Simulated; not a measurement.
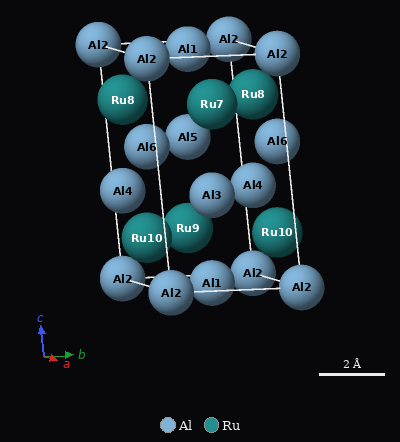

Fig. 1: The input geometry (spheres-only view of the cell of the calculation, seen slightly off an axis; atoms are numbered from 1 in the order of the input). An atom can appear more than once, as a periodic image.

# Run report: Al₃Ru₂, geometry relaxation

- system: Al₃Ru₂ (I4/mmm, 10 atoms in the cell)
- method: DFT PBEsol, scalar-relativistic, plane waves, PAW, no spin polarisation

The structure derives from a Materials Project entry. It belongs to a series of runs on one base structure; here: 0 of 6 Al sites taken by Bi, cell and atoms relaxed. Figures and captions count atoms from 1; the log counts them from 0 in places.

**The input**
```yaml
crystal:
  lattice:
    - [-3.0733628008, -3.0733628008, 0.0]
    - [-3.0733628008, 3.0733628008, 0.0]
    - [1.5366814004, 1.5366814004, -7.1258323271]
  atoms:
    - { symbol: Al, position: [0.5, 0.5, 0.0] }
    - { symbol: Al, position: [0.0, 0.0, 0.0] }
    - { symbol: Al, position: [0.693743219, 0.5, 0.387486438] }
    - { symbol: Al, position: [0.193743219, 0.0, 0.387486438] }
    - { symbol: Al, position: [0.306256781, 0.5, 0.612513562] }
    - { symbol: Al, position: [0.806256781, 0.0, 0.612513562] }
    - { symbol: Ru, position: [0.8943415866, 0.5, 0.7886831733] }
    - { symbol: Ru, position: [0.3943415866, 0.0, 0.7886831733] }
    - { symbol: Ru, position: [0.1056584134, 0.5, 0.2113168267] }
    - { symbol: Ru, position: [0.6056584134, 0.0, 0.2113168267] }
basis:
  ecutwfc: 420
kpoints:
  mp_grid: { grid: [8, 8, 8] }
hamiltonian:
  xc: pbesol
scf:
  occupations: { method: gaussian, width: 0.1 }
output:
  forces: true
  stress: true
  eigenvalues: true
  write_density: true
  write_potential: true
  elf: true
  volumetric_format: npy
relax:
  adjacent_minimum: "off"
  f_tol: 0.015
  max_steps: 60
  cell: { stress_tol: 0.15 }
```

Run on 2 threads of Arm Neoverse V2, 24 GiB of memory available, shared host.

Run as:
```bash
dft run input.yaml --threads 2 --pin off --max-ram 5120MiB --backend cpu --events-out ev --progress --plain --runs-dir out
```

**Log**
```
Engine: dft, aarch64-unknown-linux-gnu
Pseudopotentials: kind: paw
Pseudopotential: Al, paw, valence charge 3, recommended cutoff 420 eV (normal), Al.paw
Pseudopotential: Ru, paw, valence charge 16, recommended cutoff 420 eV (normal), Ru.paw
Functional definition: PBEsol
  exchange = pbesol_x
  correlation = pbesol_c
Crystal: 10 atoms, lattice volume = 134.615 Å³
Basis set: ecut = 420 eV, 2631 PW (Γ), exchange–correlation on 60×60×100 points (8 copies of the dense FFT grid, shifted against one another)
Bands: 51, of which v1, the nominal top of the filled ones, is band 41 counted from 1 (40 counted from 0)
Symmetry: 16 space group operations
Space group: I4/mmm (ITA 139), of the structure as read, at distance tolerance 5.1e-5 Å
k-points: 105 of 512
Non-local potential: Al, projectors of the file, l = 0: 2, l = 1: 2, l = 2: 1
Non-local potential: Ru, projectors of the file, l = 0: 3, l = 1: 2, l = 2: 2, l = 3: 1
PAW form: soft (Blöchl's): semilocal exchange-correlation on the pseudo side does not see the compensation charge
PAW frozen core: Al, regenerated for the run's functional, and the local potential with it (the file was generated under x = pbe(κ = 0.804, μ = 0.2195149727645171), c = pbe(β = 0.06672455060314922))
PAW frozen core: Ru, regenerated for the run's functional, and the local potential with it (the file was generated under x = pbe(κ = 0.804, μ = 0.2195149727645171), c = pbe(β = 0.06672455060314922))
PAW one-centre angular grid: Al, 110 points (default); XC on 64 Gauss nodes
PAW one-centre angular grid: Ru, 590 points (default); XC on 64 Gauss nodes
Initial density: superposition of atomic densities (neutral atoms: chi_scale 0, normalization atom), corrected by the library's trained network
Initial wavefunctions: pseudopotential atomic-orbital guess
Functional: x = pbesol(κ = 0.804, μ = 0.12345679012345678), c = pbesol(β = 0.046)
SCF iter   1: F=—  HF=-26420.042658 eV  |F-HF|=—  |Δ(HF+E_count)|=         —  Δρ=4.25e-3  dr2=4.75e-2  ethr=1.77e-3  ⟨swp⟩=7.1  Hψ=20668  notcnv=0  defer=31
preconditioner: auto → Kerker (q_TF=auto, 2.512 Å⁻¹)  [metal: Δε(μ)=0.020 eV  Ē_g=6.358 eV  σ=0.100 eV  W_gap=0.11  n_scr=38 (ndim 8)  ℏωp=22.6 eV  f_vac=0.000  D(μ)=3.07/eV (n_scr^D=18)]
SCF iter   2: F=—  HF=-26420.036898 eV  |F-HF|=—  |Δ(HF+E_count)|=   5.76e-3  Δρ=2.28e-3  dr2=1.70e-2  ethr=5.80e-5  ⟨swp⟩=1.0  Hψ=6197  notcnv=0  defer=40
SCF iter   3: F=—  HF=-26420.033841 eV  |F-HF|=—  |Δ(HF+E_count)|=   3.06e-3  Δρ=4.10e-4  dr2=4.13e-4  ethr=2.07e-5  ⟨swp⟩=2.0  Hψ=6983  notcnv=0  defer=40
SCF iter   4: F=—  HF=-26420.033737 eV  |F-HF|=—  |Δ(HF+E_count)|=   1.04e-4  Δρ=1.28e-4  dr2=3.98e-5  ethr=5.03e-7  ⟨swp⟩=2.0  Hψ=8320  notcnv=0  defer=40
SCF iter   5: F=—  HF=-26420.033745 eV  |F-HF|=—  |Δ(HF+E_count)|=   8.17e-6  Δρ=3.18e-5  dr2=1.83e-6  ethr=4.86e-8  ⟨swp⟩=2.1  Hψ=8329  notcnv=0  defer=40
SCF iter   6: F=-26420.033744 eV  HF=-26420.033744 eV  |F-HF|=4.24e-8  |Δ(HF+E_count)|=   6.86e-7  Δρ=6.07e-6  dr2=6.11e-8  ethr=1.22e-10  ⟨swp⟩=12.0  Hψ=38165  notcnv=0
SCF 1 converged in 6 iterations: F = -26420.033744 eV  dr2 = 6.11e-8
  greatest PAW one-centre occupation: 0.999 electrons in one spin orbital (limit 2), on the Ru atom at site 9 (counted from 0), in its partial waves of l = 0
relax step   1: F+E_penalty+E_count = -26420.03374406 eV  Δ(F+E_penalty+E_count) = +0.000e0 eV  max|allowed force component| = 7.848e-3 eV/Å  Δτ_max = 0.0000 Å  P = +0.010 GPa  Ω = 134.615 Å³  (6 SCF iters, dr2 threshold 1.00e-7 eV, accepted)
Initial density: handed on by an earlier stage of this run
Initial wavefunctions: pseudopotential atomic-orbital guess (no wavefunctions were taken with the density)
iter 1 solved again at ethr=1.06e-7 eV; its pass at ethr=3.10e-3 eV (dr2=8.69e-5 eV) is discarded
SCF iter   1: F=—  HF=-26420.033723 eV  |F-HF|=—  |Δ(HF+E_count)|=         —  Δρ=6.60e-6  dr2=6.99e-8  ethr=1.06e-7  ⟨swp⟩=3.0  Hψ=33036  notcnv=0
preconditioner: auto → Kerker (q_TF=auto, 2.512 Å⁻¹)  [metal: Δε(μ)=0.012 eV  Ē_g=6.360 eV  σ=0.100 eV  W_gap=0.07  n_scr=38 (ndim 8)  ℏωp=22.6 eV  f_vac=0.000  D(μ)=3.07/eV (n_scr^D=18)]
SCF iter   2: F=—  HF=-26420.033744 eV  |F-HF|=—  |Δ(HF+E_count)|=   2.07e-5  Δρ=4.02e-6  dr2=2.81e-8  ethr=8.52e-11  ⟨swp⟩=2.3  Hψ=9747  notcnv=0
SCF iter   3: F=—  HF=-26420.033744 eV  |F-HF|=—  |Δ(HF+E_count)|=   7.34e-9  Δρ=1.73e-6  dr2=7.20e-9  ethr=3.43e-11  ⟨swp⟩=1.0  Hψ=5360  notcnv=0
iter 4 did not close the SCF: its close was put off for the readings that it lacked (scf_convergence_deferred on its scf_iter line)
SCF iter   4: F=-26420.033744 eV  HF=-26420.033744 eV  |F-HF|=4.37e-11  |Δ(HF+E_count)|=   2.55e-9  Δρ=3.61e-7  dr2=1.21e-10  ethr=8.78e-12  ⟨swp⟩=2.0  Hψ=7438  notcnv=0
iter 5 did not close the SCF: its close was put off for the readings that it lacked (scf_convergence_deferred on its scf_iter line)
SCF iter   5: F=-26420.033744 eV  HF=-26420.033744 eV  |F-HF|=7.28e-12  |Δ(HF+E_count)|=    0.00e0  Δρ=1.29e-7  dr2=2.05e-11  ethr=1.00e-12  ⟨swp⟩=1.1  Hψ=5369  notcnv=0
iter 6 did not close the SCF: its close was put off for the readings that it lacked (scf_convergence_deferred on its scf_iter line)
SCF iter   6: F=-26420.033744 eV  HF=-26420.033744 eV  |F-HF|=7.28e-12  |Δ(HF+E_count)|=    0.00e0  Δρ=4.79e-8  dr2=2.85e-12  ethr=1.00e-12  ⟨swp⟩=1.0  Hψ=5355  notcnv=0
iter 7 did not close the SCF: its close was put off for the readings that it lacked (scf_convergence_deferred on its scf_iter line)
SCF iter   7: F=-26420.033744 eV  HF=-26420.033744 eV  |F-HF|=3.64e-12  |Δ(HF+E_count)|=  3.64e-12  Δρ=1.85e-8  dr2=5.47e-13  ethr=1.00e-12  ⟨swp⟩=1.0  Hψ=5355  notcnv=0
SCF iter   8: F=-26420.033744 eV  HF=-26420.033744 eV  |F-HF|=7.28e-12  |Δ(HF+E_count)|=  3.64e-12  Δρ=6.73e-9  dr2=5.93e-14  ethr=1.00e-12  ⟨swp⟩=3.3  Hψ=18111  notcnv=0
SCF 2 converged in 8 iterations: F = -26420.033744 eV  dr2 = 5.93e-14
relax step   2: F+E_penalty+E_count = -26420.03374409 eV  Δ(F+E_penalty+E_count) = -2.270e-8 eV  max|allowed force component| = 7.921e-3 eV/Å  Δτ_max = 0.0000 Å  P = +0.010 GPa  Ω = 134.615 Å³  stress off target by 3.86e-2 GPa  SCF on the basis re-selected at this cell (its energy is not comparable with the rows above)  (8 SCF iters)
```

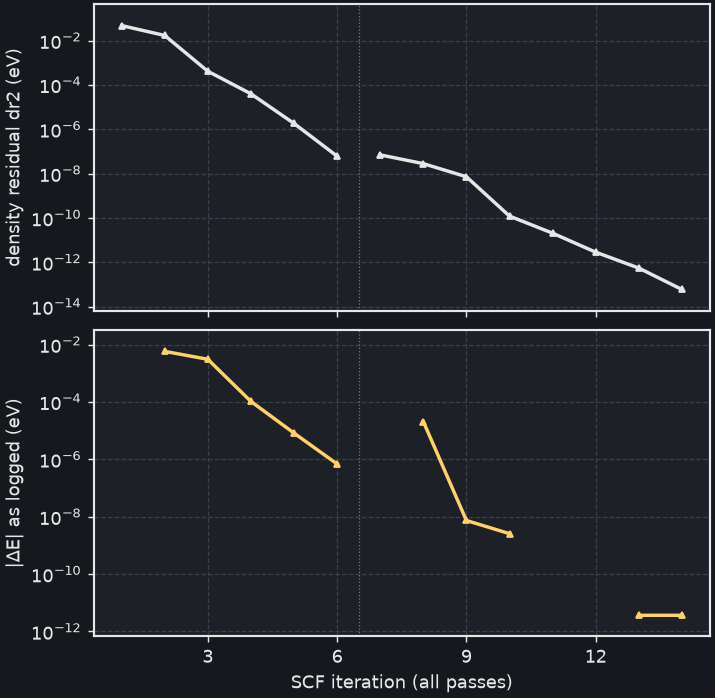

Fig. 2: Convergence of the self-consistent field: density residual dr2 and size of the energy change against the SCF iteration. The dotted lines part the SCF passes of the relaxation: geometry steps, rejected trials and re-solves on a re-selected basis. The passes take 6 and 8 iterations.

```
basis re-selected at this cell: Δ(F+E_penalty+E_count) = -2.270e-8 eV, ΔP = +0.000 GPa vs the last step (what re-selecting the basis moved, of the pressure what is left beyond the Pulay correction that the steps carried, after the strain that the cell walked since its last selection, with what the two solves' SCF thresholds leave and, on support functions, any second-order correction that the steps lacked; it is no measure of the basis error at this ecutwfc). This SCF's stress stands 3.86e-2 GPa from its target on what of the cell is left free (relax.cell.stress_tol is 1.50e-1 GPa) and its largest allowed force component is 7.92e-3 eV/Å (relax.f_tol is 1.50e-2 eV/Å): within both
SCF converged after 8 iterations
Free energy (F): -26420.033744 eV
Harris-Foulkes:  -26420.033744 eV  (|F-HF|=7.28e-12)
Internal energy: -26420.018373 eV  (E = F + TS)
E sigma→0 (E₀):  -26420.026059 eV
Entropy (-TS):   -0.015371 eV (-1.537 meV/atom)
Fermi energy:    14.732964 eV
--- Per-component energies (eV) ---
  E_band       = -530.991873
  E_kinetic    = 2224.985351
  E_local      = -8163.386697  (includes V_loc(G=0)·N_el)
  E_nonlocal   = 1446.077406
  E_hartree    = 3011.602503
  E_xc         = -1005.167286
  E_vxc        = -1143.791960  (∫ρ·V_xc dr)
  E_paw        = -16331.249126  (= ΣΔE_a)
  E_vpaw       = -918.080222  (= ΣTr[D̂ρ^β])
  E_aug_tail   = -0.000770  (compensation charges beyond the density's cutoff)
  E_ewald      = -7604.007771
  E_core_change = 1.128018  (= ΣΔE_core)
  E_smearing   = -0.015371  (= −TS)
  E_closure    = 0.000000  (closes the sum)
  Σ components = -26420.033744   (vs F -26420.033744, Δ=0.00e0)
--- Forces (eV/Å), atoms counted from 1 ---
  atom   1  Al     0.00000000     0.00000000     0.00000000
  atom   2  Al     0.00000000     0.00000000     0.00000000
  atom   3  Al     0.00000000     0.00000000     0.00582213
  atom   4  Al     0.00000000     0.00000000     0.00582213
  atom   5  Al     0.00000000     0.00000000    -0.00582213
  atom   6  Al     0.00000000     0.00000000    -0.00582213
  atom   7  Ru     0.00000000    -0.00000000    -0.00792150
  atom   8  Ru     0.00000000    -0.00000000    -0.00792150
  atom   9  Ru     0.00000000    -0.00000000     0.00792150
  atom  10  Ru     0.00000000    -0.00000000     0.00792150
  max |Σ_I F_I| component: 3.47e-18 eV/Å
--- Stress (GPa, compression-positive) ---
        0.030729       0.007852       0.000000
        0.007852       0.030729       0.000000
        0.000000       0.000000      -0.032782
  P = ⅓ Tr σ = 0.0096 GPa (0.096 kbar)
--- Band table (eV; the first three rows and the last of 105) ---
  k-point 0: bands = ["-57.0611", "-57.0540", "-57.0393", "-57.0323", "-27.2278", "-27.2276", "-27.2177", "-27.2172", "-27.1527", "-27.1173", "-27.0867", "-27.0864", "-27.0785", "-27.0781", "-27.0544", "-27.0257", "4.3748", "7.3291", "7.5318", "8.5487", "9.2289", "10.0734", "10.6051", "10.7663", "11.0065", "11.2441", "11.5129", "11.8064", "12.3190", "12.3837", "12.9775", "13.2375", "13.3505", "13.3507", "13.8826", "13.8829", "14.1769", "14.5108", "14.6518", "15.2174", "15.3763", "15.8366", "15.8846", "16.7326", "16.8579", "18.1487", "18.4003", "18.7382", "19.0465", "19.3903", "19.7184"]
  k-point 1: bands = ["-57.0611", "-57.0540", "-57.0393", "-57.0323", "-27.2278", "-27.2276", "-27.2176", "-27.2172", "-27.1524", "-27.1173", "-27.0867", "-27.0864", "-27.0785", "-27.0781", "-27.0546", "-27.0257", "4.4200", "6.8201", "8.0687", "8.5497", "9.2264", "10.1119", "10.4119", "10.9772", "11.0269", "11.2264", "11.5333", "11.8288", "11.8587", "12.8778", "12.9291", "13.1793", "13.3050", "13.3053", "13.9162", "13.9451", "13.9454", "14.5129", "14.6496", "15.3165", "15.6328", "15.8366", "15.8846", "16.5407", "16.7361", "17.8542", "18.4466", "18.9078", "19.0447", "19.5869", "19.8408"]
  k-point 2: bands = ["-57.0611", "-57.0540", "-57.0393", "-57.0323", "-27.2278", "-27.2275", "-27.2176", "-27.2172", "-27.1518", "-27.1173", "-27.0867", "-27.0864", "-27.0784", "-27.0781", "-27.0552", "-27.0257", "4.5494", "6.2825", "8.5507", "8.6791", "9.2239", "10.2261", "10.2262", "10.8875", "11.1911", "11.4138", "11.4140", "11.5752", "11.8526", "12.8805", "13.0272", "13.2209", "13.2211", "13.4158", "13.4160", "14.0715", "14.0718", "14.5183", "14.6439", "15.4283", "15.8366", "15.8846", "16.1072", "16.1073", "16.6045", "17.4581", "18.4885", "19.0428", "19.2636", "19.2637", "19.4431"]
  k-point 104: bands = ["-57.0500", "-57.0500", "-57.0431", "-57.0431", "-27.2474", "-27.2474", "-27.2356", "-27.2356", "-27.1333", "-27.1333", "-27.0728", "-27.0728", "-27.0644", "-27.0644", "-27.0400", "-27.0400", "8.0990", "8.0990", "8.3175", "8.3175", "8.8067", "8.8067", "9.8636", "9.8636", "10.8719", "10.8719", "12.0791", "12.0791", "12.5534", "12.5534", "12.7887", "12.7887", "12.8778", "12.8778", "12.9344", "12.9344", "13.0102", "13.0102", "13.6378", "13.6378", "14.3816", "14.3816", "16.0612", "16.0612", "16.3467", "16.3467", "18.9281", "18.9281", "19.5482", "19.5482", "21.2079"]
--- Relaxed structure (1 steps of the walk, 1 accepted, 1 SCFs on fresh bases) ---
  F+E_penalty+E_count = -26420.03374409 eV   max|allowed force component| = 7.921e-3 eV/Å   (the final SCF, on the basis selected at the relaxed cell)
  cell:  # Å, volume = 134.6149 Å³
    - [-3.0733628008, -3.0733628008, 0.0]
    - [-3.0733628008, 3.0733628008, 0.0]
    - [1.5366814004, 1.5366814004, -7.1258323271]
  atoms:
    - { symbol: Al, position: [0.5, 0.5, 0.0] }
    - { symbol: Al, position: [-0.0, 0.0, 0.0] }
    - { symbol: Al, position: [0.693743219, 0.5, 0.38748643800000004] }
    - { symbol: Al, position: [0.19374321900000002, 0.0, 0.38748643800000004] }
    - { symbol: Al, position: [0.3062567810000001, 0.5, 0.6125135620000001] }
    - { symbol: Al, position: [0.8062567810000001, 0.0, 0.6125135620000001] }
    - { symbol: Ru, position: [0.89434158665, 0.5, 0.7886831733] }
    - { symbol: Ru, position: [0.39434158665, 0.0, 0.7886831733] }
    - { symbol: Ru, position: [0.10565841335000001, 0.5, 0.21131682670000002] }
    - { symbol: Ru, position: [0.60565841335, 0.0, 0.21131682670000002] }
```

**Trajectory as extended XYZ (Å, eV, eV/Å), 2 frames, from step=1 to step=2**
```
10
Lattice="-3.0734 -3.0734 0.0000 -3.0734 3.0734 0.0000 1.5367 1.5367 -7.1258" Properties=species:S:1:pos:R:3:forces:R:3 step=1 energy=-26420.03374 pressure_GPa=0.01
Al   -3.0734    0.0000    0.0000    0.0000   0.0000   0.0000
Al    0.0000    0.0000    0.0000    0.0000   0.0000   0.0000
Al   -3.0734    0.0000   -2.7612    0.0000   0.0000   0.0058
Al    0.0000    0.0000   -2.7612    0.0000   0.0000   0.0058
Al   -1.5367    1.5367   -4.3647    0.0000   0.0000  -0.0058
Al   -1.5367   -1.5367   -4.3647    0.0000   0.0000  -0.0058
Ru   -3.0734    0.0000   -5.6200    0.0000   0.0000  -0.0078
Ru    0.0000    0.0000   -5.6200    0.0000   0.0000  -0.0078
Ru   -1.5367    1.5367   -1.5058    0.0000   0.0000   0.0078
Ru   -1.5367   -1.5367   -1.5058    0.0000   0.0000   0.0078
10
Lattice="-3.0734 -3.0734 0.0000 -3.0734 3.0734 0.0000 1.5367 1.5367 -7.1258" Properties=species:S:1:pos:R:3:forces:R:3 step=2 energy=-26420.03374 pressure_GPa=0.01
Al   -3.0734    0.0000    0.0000    0.0000   0.0000   0.0000
Al    0.0000    0.0000    0.0000    0.0000   0.0000   0.0000
Al   -3.0734    0.0000   -2.7612    0.0000   0.0000   0.0058
Al    0.0000    0.0000   -2.7612    0.0000   0.0000   0.0058
Al   -1.5367    1.5367   -4.3647    0.0000   0.0000  -0.0058
Al   -1.5367   -1.5367   -4.3647    0.0000   0.0000  -0.0058
Ru   -3.0734    0.0000   -5.6200    0.0000   0.0000  -0.0079
Ru    0.0000    0.0000   -5.6200    0.0000   0.0000  -0.0079
Ru   -1.5367    1.5367   -1.5058    0.0000   0.0000   0.0079
Ru   -1.5367   -1.5367   -1.5058    0.0000   0.0000   0.0079
```

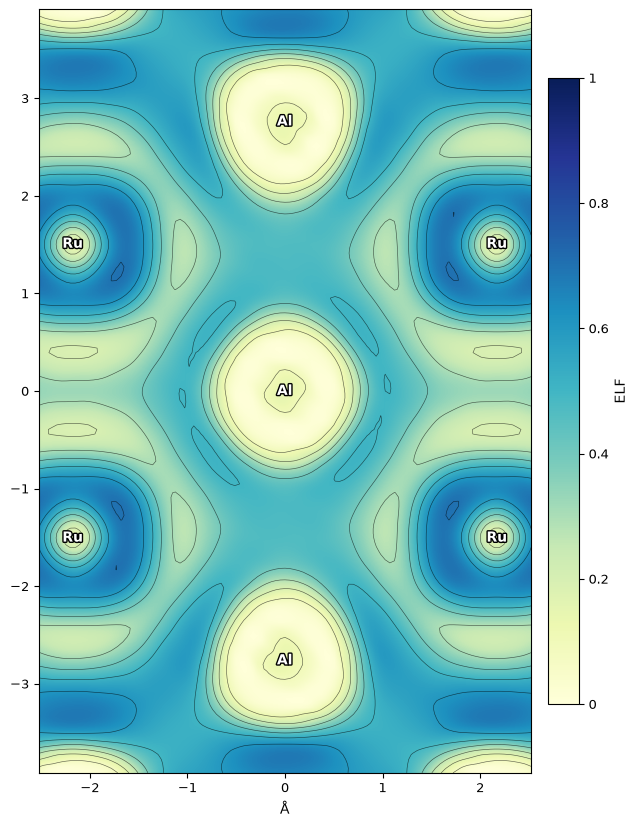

Fig. 3: ELF on the (010) plane of the calculation cell. Al–Ru (2.51 Å): the ELF is about 0.40 at the midpoint (no localised pair between them). Al–Ru (2.64 Å): the ELF is about 0.40 at the midpoint; no shared electron pair. Al–Al (2.76 Å): the ELF is about 0.45 at the midpoint (no shared electron pair). The strong features right at Ru lie inside the PAW spheres (semicore, d or f shells) and say nothing about bonding. The plotted fields are those of the smooth pseudo-waves, so they aren't physical inside the PAW spheres.

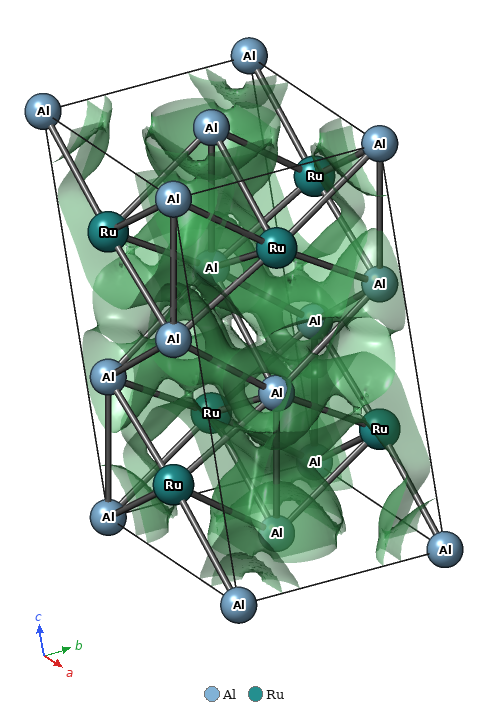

Fig. 4: Isosurface of the ELF at 0.45 (green), seen at an oblique angle. Only the valence region is drawn (cores and ρ < 0.01 e/Å³ removed). Sticks mark near contacts. The outline is the calculation cell. Values along some short contacts: Al–Ru (2.51 Å): the ELF is about 0.40 at the midpoint; no shared electron pair. Al–Al (2.70 Å): the ELF is about 0.50 at the midpoint; no shared electron pair.

**Results in brief**

| quantity | value |
| --- | --- |
| outcome | converged |
| space group (tolerance 0.01 Å) | I4/mmm (139) |
| electrons treated | 82 |
| free energy | −26420.0337 eV |
| Fermi energy | 14.733 eV |
| gap on the k-point mesh | none (metallic) |
| pressure | 0.01 GPa |
| final volume | 134.61 Å³ |
| largest force (length of the vector) at the end | 0.008 eV/Å |
| final cell | a = 4.346 Å, b = 4.346 Å, c = 7.450 Å, α = 90.00°, β = 106.96°, γ = 90.00° |
| wall time | 46 s (CPU time 92 s) |
| peak memory | 0.76 GiB |
